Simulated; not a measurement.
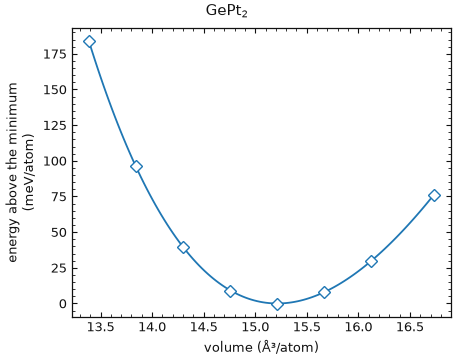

The plot gives the computed energy above the minimum against volume for GePt₂, space group P-62m (No. 189).

The given structure:
```
Ge Pt
1.0
     6.76073    0.00000    0.00000
    -3.38036    5.85496    0.00000
     0.00000    0.00000    3.45868
Ge Pt
3 6
Direct
  0.66667 0.33333 0.00000
  0.33333 0.66667 0.00000
  0.00000 0.00000 0.50000
  0.62294 0.00000 0.50000
  0.37706 0.37706 0.50000
  0.00000 0.62294 0.50000
  0.00000 0.28491 0.00000
  0.71509 0.71509 0.00000
  0.28491 0.00000 0.00000
```

Method: third-order Birch-Murnaghan fit to density functional energies at scaled volumes of the given relaxed cell, shape and atoms relaxed at each volume (as far as symmetry leaves them free); energies count from the fitted minimum; plane waves with PAW datasets, Γ-centred k mesh. Level: PBEsol, no spin polarisation.

wave cutoff 420 eV; k mesh 6×6×10; occupations Gaussian; smearing width 0.1 eV.

From this curve and the settings, what does the calculation give for the pressure at the same points?

The pressure falls from 36.83 GPa at volume 13.387 Å³/atom to −14.10 GPa at 16.733 Å³/atom, and changes sign near 15.21 Å³/atom.

```csv
volume (Å³/atom),pressure (GPa)
13.387,36.83
13.843,24.99
14.299,15.03
14.756,6.77
15.212,0.00
15.668,-5.49
16.125,-9.83
16.733,-14.10
```

Wall time of the runs with 9 atoms in the input, where recorded: PBEsol fixed-volume relaxation (7 runs), 2 to 5.1 min each on 2 threads of Arm Neoverse V1; PBEsol cell relaxation, 3.2 min on 2 threads of Arm Neoverse V2. The times give a sense of scale, and aren't a controlled comparison. The hosts were shared, so the times are rough. The program was a development build.
